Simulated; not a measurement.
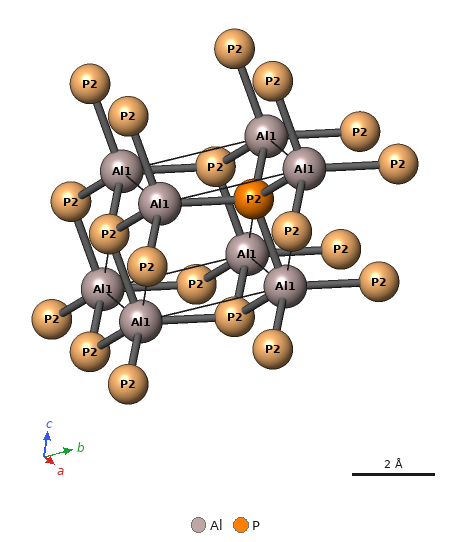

Figure 1. The input geometry of the first run (ball-and-stick view of the cell of the calculation, seen slightly off an axis; neighbours outside the cell are drawn fainter; atoms are numbered from 1 in the order of the input).

## What a change does: single-point calculation on AlP

System: AlP (R3m, 2 atoms in the cell).
Method of the first run: DFT, r2SCAN, PAW with the program's default frozen-core files, scalar-relativistic; levels at fixed fractional wave vectors of a strained or displaced cell, no spin polarisation.

The structure derives from an entry of the Crystallography Open Database. Text and figures count atoms from 1; the logs count them from 0 in places.

**Input, the first run**
```yaml
crystal:
  lattice:
    - [0.0, 2.73922442602, 2.73922442602]
    - [2.73922442602, 0.0, 2.73922442602]
    - [2.73922442602, 2.73922442602, 0.0]
  atoms:
    - { symbol: Al, position: [0.00182533419, 0.00182533419, 0.00182533419] }
    - { symbol: P, position: [0.75, 0.75, 0.75] }
kpoints:
  mp_grid: { grid: [8, 8, 8] }
scf:
  occupations: { method: fixed }
  convergence: { dr2_threshold: 1.0e-10 }
hamiltonian:
  xc: r2scan
  pseudopotentials: { kind: paw }
output:
  forces: true
  stress: true
  eigenstates:
    kpoints:
      - [0.0, 0.0, 0.0]
      - [0.0, -0.5, -0.5]
      - [-0.5, 0.0, -0.5]
      - [-0.5, -0.5, 0.0]
      - [0.0, 0.5, 0.0]
      - [0.5, 0.0, 0.0]
      - [0.0, 0.0, 0.5]
      - [0.5, 0.5, 0.5]
  eigenvalues: true
```

Launched with:
```bash
dft run input.yaml --threads 1 --pin off --max-ram 3072MiB --backend cpu --events-out ev --progress --plain --runs-dir out
```

Hardware: 1 thread of Intel Xeon (Granite Rapids), 16 GiB of memory available, shared host.

**Output, shortened to warnings, some set-up lines, iterations and results (the first run)**
```
Basis set: ecut = 500 eV, 1037 PW (Γ), exchange–correlation on 120×120×120 points (64 copies of the dense FFT grid, shifted against one another)
Symmetry: 6 space group operations
k-points: 65 of 512 (time reversal used)
Initial density: superposition of atomic densities (neutral atoms: chi_scale 0, normalization atom), corrected by the library's trained network
[...]
SCF iter   1: F=—  HF=-1301.034467 eV  |F-HF|=—  |Δ(HF+E_count)|=         —  Δρ=2.86e-3  dr2=3.03e-3  dr2_τ=1.28e-2  ethr=1.77e-3  ⟨swp⟩=5.3  Hψ=3851  notcnv=0  defer=115
SCF iter   2: F=—  HF=-1301.064667 eV  |F-HF|=—  |Δ(HF+E_count)|=   3.02e-2  Δρ=1.91e-3  dr2=1.29e-3  dr2_τ=1.83e-5  ethr=3.79e-5  ⟨swp⟩=3.0  Hψ=1531  notcnv=0  defer=129
SCF iter   3: F=—  HF=-1301.064787 eV  |F-HF|=—  |Δ(HF+E_count)|=   1.20e-4  Δρ=7.99e-4  dr2=4.85e-4  dr2_τ=6.89e-6  ethr=1.61e-5  ⟨swp⟩=2.7  Hψ=957  notcnv=0  defer=128
SCF iter   4: F=—  HF=-1301.064682 eV  |F-HF|=—  |Δ(HF+E_count)|=   1.06e-4  Δρ=1.65e-4  dr2=1.77e-5  dr2_τ=2.13e-7  ethr=6.06e-6  ⟨swp⟩=2.5  Hψ=877  notcnv=0  defer=126
SCF iter   5: F=—  HF=-1301.064685 eV  |F-HF|=—  |Δ(HF+E_count)|=   3.25e-6  Δρ=3.84e-5  dr2=5.29e-7  dr2_τ=1.26e-8  ethr=2.22e-7  ⟨swp⟩=2.1  Hψ=785  notcnv=0  defer=109
SCF iter   6: F=—  HF=-1301.064684 eV  |F-HF|=—  |Δ(HF+E_count)|=   3.02e-7  Δρ=2.72e-6  dr2=2.31e-9  dr2_τ=8.90e-11  ethr=6.61e-9  ⟨swp⟩=2.5  Hψ=809  notcnv=0  defer=95
SCF iter   7: F=-1301.064684 eV  HF=-1301.064684 eV  |F-HF|=3.18e-12  |Δ(HF+E_count)|=   2.30e-9  Δρ=4.47e-7  dr2=9.08e-11  dr2_τ=3.24e-12  ethr=1.25e-12  ⟨swp⟩=7.1  Hψ=4125  …
SCF 1 converged in 7 iterations: F = -1301.064684 eV  dr2 = 9.08e-11
NSCF: frozen V_eff on 8 k-points
SCF converged after 7 iterations
Free energy (F): -1301.064684 eV
Harris-Foulkes:  -1301.064684 eV  (|F-HF|=3.18e-12)
Internal energy: -1301.064684 eV  (E = F + TS)
E sigma→0 (E₀):  -1301.064684 eV
Fermi energy:    4.845897 eV
--- Per-component energies (eV) ---
  E_band       = 1.709315
  E_kinetic    = 93.927741
  E_local      = -82.323935  (includes V_loc(G=0)·N_el)
  E_nonlocal   = 43.311856
  E_hartree    = 25.366242
  E_xc         = -95.645669
  E_vxc        = -96.656319  (∫ρ·V_xc dr)
  E_paw        = -1049.070107  (= ΣΔE_a)
  E_vpaw       = -11.358665  (= ΣTr[D̂ρ^β])
  E_aug_tail   = -0.000000  (compensation charges beyond the density's cutoff)
  E_vtau       = 4.076201  (kinetic-family band-sum trace: ∫τ·v_τ [+ j·A + Jᵃ·Aᵃ] dr)
  E_ewald      = -236.479861
  E_core_change = -0.150950  (= ΣΔE_core)
  E_smearing   = -0.000000  (= −TS)
  E_closure    = 0.000000  (closes the sum)
  Σ components = -1301.064684   (vs F -1301.064684, Δ=0.00e0)
--- Forces (eV/Å), atoms counted from 1 ---
  atom   1  Al    -0.09934688    -0.09934688    -0.09934688
  atom   2  P      0.09935028     0.09935028     0.09935028
  max |Σ_I F_I| component: 3.40e-6 eV/Å
--- Stress (GPa, compression-positive) ---
        0.020677      -0.306260      -0.306260
       -0.306260       0.020677      -0.306260
       -0.306260      -0.306260       0.020677
  P = ⅓ Tr σ = 0.0207 GPa (0.207 kbar)
```

The second run used a changed input.

**The two runs side by side**

| quantity | the first run | the second run |
| --- | --- | --- |
| outcome | converged | converged |
| free energy per atom (eV) | −650.5323 | −650.5331 |
| gap on the mesh (eV) | 1.87 | 1.93 |
| pressure (GPa) | 0.02 | 0.01 |
| largest force (eV/Å) | 0.172 | 0.000 |
| SCF iterations | 7 | 8 |
| irreducible k-points | 65 | 29 |
| plane waves at Γ | 1037 | 1037 |
| wall time (shared host) | 4 s | 2.5 s |

Which change of the input explains these differences?

The change (lines with − go, lines with + come):
```diff
-    - { symbol: Al, position: [0.00182533419, 0.00182533419, 0.00182533419] }
+    - { symbol: Al, position: [0.0, 0.0, 0.0] }
```

With the same functional and potentials, the second run lies 0.8 meV per atom lower. The gap on the mesh goes from 1.87 to 1.93 eV. The largest force goes from 0.172 to 0.000 eV/Å. The SCF takes 8 iterations against 7. The irreducible k-points go from 65 to 29. On the same kind of shared host the second run took about 0.62 times as long.

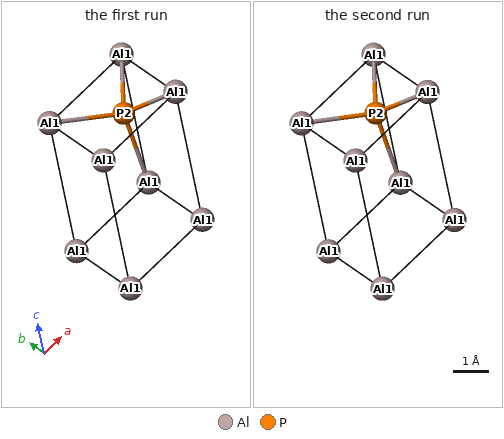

Figure 2. The two input geometries at one scale (ball-and-stick view of the cell of the calculation, seen slightly off an axis). The largest moves, 0.009 Å, are those of Al1 and P2. By element the largest moves are Al 0.009 Å, P 0.009 Å. The cell stays as it was. Among the contacts that change: Al1–P2 2.390 → 2.372 Å.

**Output, shortened to warnings, some set-up lines, iterations and results (the second run)**
```
Basis set: ecut = 500 eV, 1037 PW (Γ), exchange–correlation on 120×120×120 points (64 copies of the dense FFT grid, shifted against one another)
Symmetry: 24 space group operations
k-points: 29 of 512 (time reversal used)
Initial density: superposition of atomic densities (neutral atoms: chi_scale 0, normalization atom), corrected by the library's trained network
[...]
SCF iter   1: F=—  HF=-1301.035963 eV  |F-HF|=—  |Δ(HF+E_count)|=         —  Δρ=2.86e-3  dr2=3.03e-3  dr2_τ=1.28e-2  ethr=1.77e-3  ⟨swp⟩=5.3  Hψ=1717  notcnv=0  defer=51
SCF iter   2: F=—  HF=-1301.066172 eV  |F-HF|=—  |Δ(HF+E_count)|=   3.02e-2  Δρ=1.91e-3  dr2=1.29e-3  dr2_τ=1.83e-5  ethr=3.79e-5  ⟨swp⟩=3.1  Hψ=690  notcnv=0  defer=54
SCF iter   3: F=—  HF=-1301.066294 eV  |F-HF|=—  |Δ(HF+E_count)|=   1.23e-4  Δρ=8.00e-4  dr2=4.86e-4  dr2_τ=6.90e-6  ethr=1.61e-5  ⟨swp⟩=2.7  Hψ=426  notcnv=0  defer=55
SCF iter   4: F=—  HF=-1301.066187 eV  |F-HF|=—  |Δ(HF+E_count)|=   1.07e-4  Δρ=1.65e-4  dr2=1.78e-5  dr2_τ=2.12e-7  ethr=6.07e-6  ⟨swp⟩=2.5  Hψ=398  notcnv=0  defer=52
SCF iter   5: F=—  HF=-1301.066191 eV  |F-HF|=—  |Δ(HF+E_count)|=   3.76e-6  Δρ=3.83e-5  dr2=5.29e-7  dr2_τ=1.24e-8  ethr=2.23e-7  ⟨swp⟩=2.0  Hψ=347  notcnv=0  defer=40
SCF iter   6: F=—  HF=-1301.066190 eV  |F-HF|=—  |Δ(HF+E_count)|=   9.85e-7  Δρ=2.81e-6  dr2=2.56e-9  dr2_τ=8.67e-11  ethr=6.62e-9  ⟨swp⟩=2.6  Hψ=368  notcnv=0  defer=35
SCF iter   7: F=—  HF=-1301.066190 eV  |F-HF|=—  |Δ(HF+E_count)|=   2.37e-9  Δρ=4.98e-7  dr2=1.27e-10  dr2_τ=3.03e-12  ethr=3.20e-11  ⟨swp⟩=2.0  Hψ=348  notcnv=0  defer=35
SCF iter   8: F=-1301.066190 eV  HF=-1301.066190 eV  |F-HF|=4.55e-13  |Δ(HF+E_count)|=  3.39e-11  Δρ=6.92e-8  dr2=1.23e-12  dr2_τ=9.05e-14  ethr=1.25e-12  ⟨swp⟩=7.4  Hψ=1568  …
SCF 1 converged in 8 iterations: F = -1301.066190 eV  dr2 = 1.23e-12
NSCF: frozen V_eff on 8 k-points
SCF converged after 8 iterations
Free energy (F): -1301.066190 eV
Harris-Foulkes:  -1301.066190 eV  (|F-HF|=4.55e-13)
Internal energy: -1301.066190 eV  (E = F + TS)
E sigma→0 (E₀):  -1301.066190 eV
Fermi energy:    4.788148 eV
--- Per-component energies (eV) ---
  E_band       = 1.709969
  E_kinetic    = 93.925936
  E_local      = -82.318625  (includes V_loc(G=0)·N_el)
  E_nonlocal   = 43.310523
  E_hartree    = 25.365079
  E_xc         = -95.645333
  E_vxc        = -96.655813  (∫ρ·V_xc dr)
  E_paw        = -1049.069729  (= ΣΔE_a)
  E_vpaw       = -11.358341  (= ΣTr[D̂ρ^β])
  E_aug_tail   = -0.000000  (compensation charges beyond the density's cutoff)
  E_vtau       = 4.076129  (kinetic-family band-sum trace: ∫τ·v_τ [+ j·A + Jᵃ·Aᵃ] dr)
  E_ewald      = -236.483089
  E_core_change = -0.150950  (= ΣΔE_core)
  E_smearing   = -0.000000  (= −TS)
  E_closure    = 0.000000  (closes the sum)
  Σ components = -1301.066190   (vs F -1301.066190, Δ=0.00e0)
--- Forces (eV/Å), atoms counted from 1 ---
  atom   1  Al    -0.00000000     0.00000000     0.00000000
  atom   2  P      0.00000000     0.00000000    -0.00000000
  max |Σ_I F_I| component: 7.40e-17 eV/Å
--- Stress (GPa, compression-positive) ---
        0.010349       0.000000      -0.000000
       -0.000000       0.010349       0.000000
       -0.000000       0.000000       0.010349
  P = ⅓ Tr σ = 0.0103 GPa (0.103 kbar)
```
